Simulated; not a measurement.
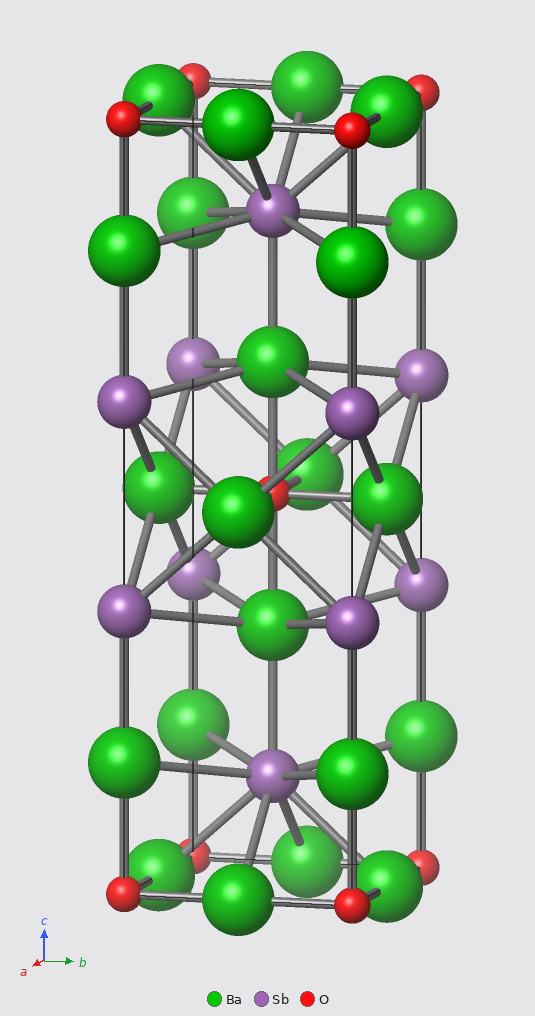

An orthographic ball-and-stick view of the structure, slightly off an axis. The conventional unit cell is drawn as a box.

Ba$_{4}$Sb$_{2}$O, space group I4/mmm (No. 139), a = 5.12 Å, b = 5.12 Å, c = 16.88 Å, α = 90.00°, β = 90.00°, γ = 90.00°.

The calculation used DFT PBE, scalar-relativistic, plane waves, PAW, with a cutoff energy of 420 eV, k-points about 0.17 Å⁻¹ apart, Gaussian smearing of 0.05 eV, no spin polarisation.

### What is the electronic character?

A semiconductor at this level, with a gap of 0.36 eV on the k-mesh (the true edges may lie between mesh points, so the gap can be somewhat smaller).

### Give the pressure and its sign.

The computed pressure is 7.4 GPa (compressed: it would expand). The stress isn't hydrostatic: its largest component is 9.2 GPa in size.

Provenance: a structure as deposited in the Crystallography Open Database. The cell was then strained or its atoms displaced on purpose. It was run through an electronic-structure code as a DFT input.

At this level of theory the cell isn't at rest (compressed, at 7 GPa), so its distances can differ from those at equilibrium, the more so the softer the solid.

The PBE single point behind this (7 atoms in its input) needed 82 s of wall time on one thread (processor not recorded). The program was a development build.
